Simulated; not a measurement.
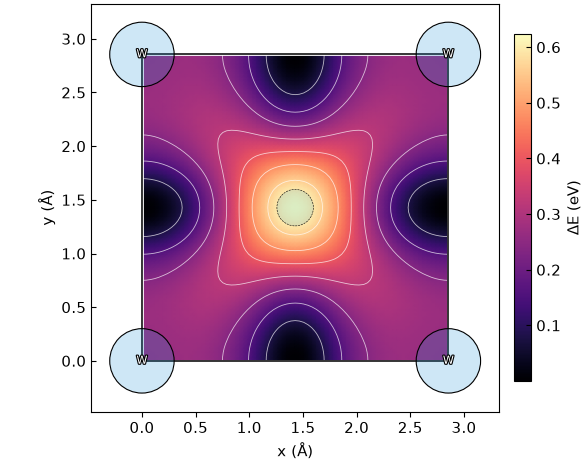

Energy landscape of F on a W(100) slab cut from the Fm-3m phase, its upper half relaxed before the scan (12 atoms of substrate and one adsorbate in a 2 × 2 cell). F is moved over the surface cell; relaxed at each place: the height of the adsorbate's atoms; substrate rigid; the origin of the map has the adsorbate above W9. Places are given modulo a cell vector. The map is drawn in real space over the plane of the surface. Grid: 6 × 6 points; 10 points were computed and 26 follow by symmetry. Places are given in fractions of the 1 × 1 surface cell. Energies: eV, counted from the lowest grid point. The runs have no spin polarisation; a magnetic state may lie lower. The calculation used DFT PBE, scalar-relativistic, plane waves, PAW. Settings: cutoff 420 eV, k-mesh 5×5×1, gaussian smearing 0.1 eV, no spin polarisation.

The picture shows a smooth colour map with a few white contour lines, labelled circles for the atoms of the top layer and small ones for the second layer, the outline of one cell of the plane. Between grid points the surface is interpolated. 

> Summarise what can be read from the map.

The lowest grid point is at a bridge site between two W atoms, (0/6, 3/6) of the cell vectors; the map holds 2 wells of about this depth. The highest grid point, a fourfold hollow over a second-layer W atom, (3/6, 3/6) of the cell vectors, lies 0.623 eV above the lowest. On the interpolated surface the easiest way out of the lowest well to a well of about the same depth near a bridge site between two W atoms, (3/6, 0/6) of the cell vectors passes a barrier of about 0.27 eV. At the lowest point the adsorbate has 2 W at 2.13 Å as nearest neighbours, at the highest 4 W at 2.47 Å. Its relaxed height above the top atom is 1.58 Å at the lowest and 1.42 Å at the highest point.

Time for the 10 points that were run: 8.5 min on 4 threads of Arm Neoverse V2 (shared host).

PAW datasets: the set soft_1.
